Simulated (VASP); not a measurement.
**Te$_{2}$Rh: density, localisation and related maps**

```xyz
3
Lattice="3.9200 0.0000 0.0000 -1.9600 3.3948 0.0000 0.0000 0.0000 5.4100" Properties=species:S:1:pos:R:3 pbc="T T T"
Te    0.0000    2.2632    1.3525
Te    1.9600    1.1316    4.0575
Rh    0.0000    0.0000    0.0000
```

Space group P-3m1; computed pressure about −17 GPa in this cell.

These are results of VASP 6.6.1, Kohn-Sham DFT of a periodic cell, RPBE with D3(BJ), VASP PAW PBE potentials, recommended, not measurements.

Core electrons are frozen (PAW), and the valence fields are smoothed inside the atomic spheres.

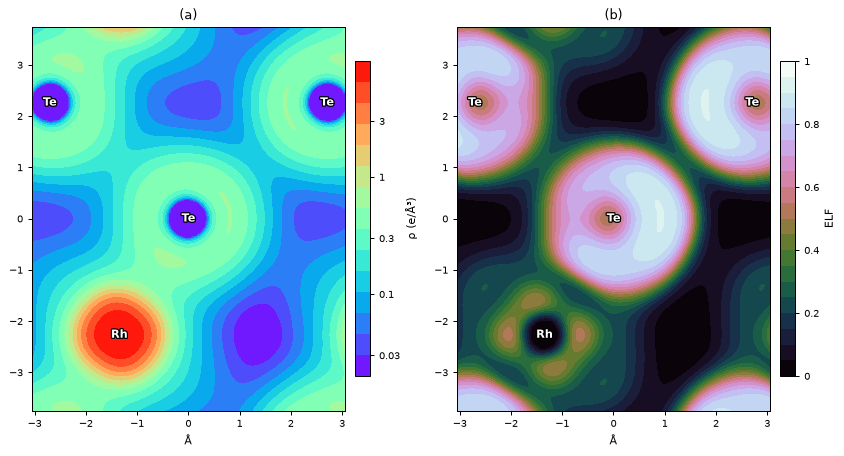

Figure 1. (a) valence charge density (pseudo); (b) ELF on the (110) plane of the conventional cell.

> Read the bonding off the picture.

Atoms in the plane: Te and Rh.
Te–Rh (2.64 Å): ρ at the midpoint is about 0.46 e/Å³; the ELF is about 0.50 at the midpoint.
Between the atoms the lowest density in this plane is 0.02 e/Å³.

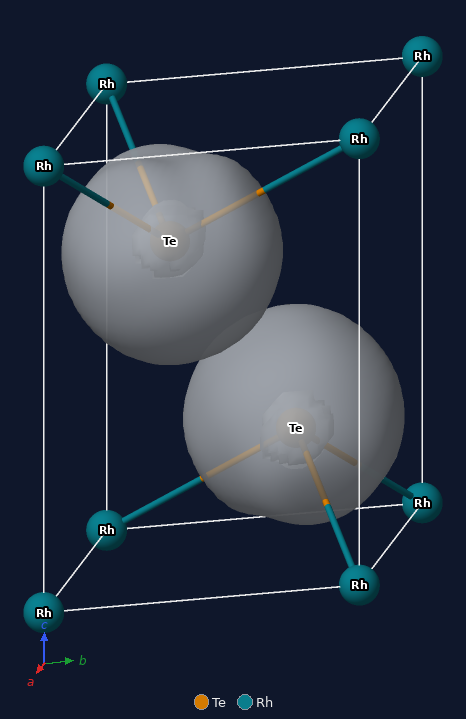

Figure 2. Isosurface of the ELF at 0.65 (grey), seen slightly off an axis. Only the valence region is drawn (cores and ρ < 0.01 e/Å³ removed). Sticks mark near contacts.

> Describe the localisation domains.

The surface consists of two regions wrapped around Te (the valence shell of each), counted in one cell of 3 atoms. Any copies at cell faces, edges or corners count once.

The RPBE+D3(BJ) single point behind this (3 atoms in its input) took 6.1 s of wall time on one MPI rank of AMD EPYC 9R45 (Zen 5). Command: `mpirun -np 1 vasp_std > vasp.out`. The host was shared with other jobs.
